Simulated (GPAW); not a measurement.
System CdO2 (space group P-3m1, No. 164); source of the atomic positions: a cell listed in the Materials Project, as set up for an electronic-structure calculation.

```
Cd O
1.0
     3.47623    0.00000    0.00000
    -1.73811    3.01050    0.00000
     0.00000    0.00000    4.14808
Cd O
1 2
Direct
  0.00000 0.00000 0.00000
  0.33333 0.66667 0.24422
  0.66667 0.33333 0.75578
```

Bonds are taken as Cd–O below 2.5 Å; no other contact counts. Simplification: prune 0- and 1-connected atoms, fold 2-connected ones into links.

What net does this leave?

The result is a binodal (3,6)-connected, two-periodic (layers) net: O is a 3-connected node; Cd is a 6-connected node, in the ratio 2:1. It is the kgd net, known from the layers of CdI2 (1T type). The layers lie parallel to (001).

```
node  links  point symbol  coordination sequence
   O      3            4³        3 12 9 24 15 36
  Cd      6      4⁶·6⁶·8³        6 6 18 12 30 18
```

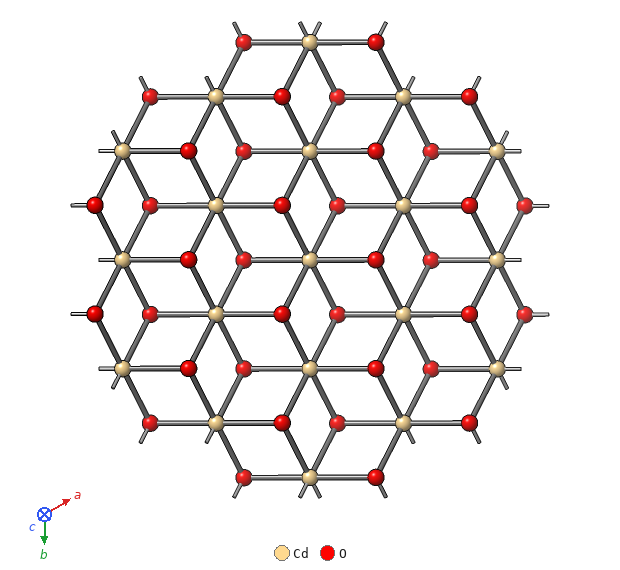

Nodes are coloured by element. One layer is drawn. Short stubs are edges that leave the cut-out.

Time and hardware: the PBE single point behind this (3 atoms in its input) needed 69 s of wall time on one thread of Arm Neoverse V1. The host was shared with other jobs, which can slow a run.
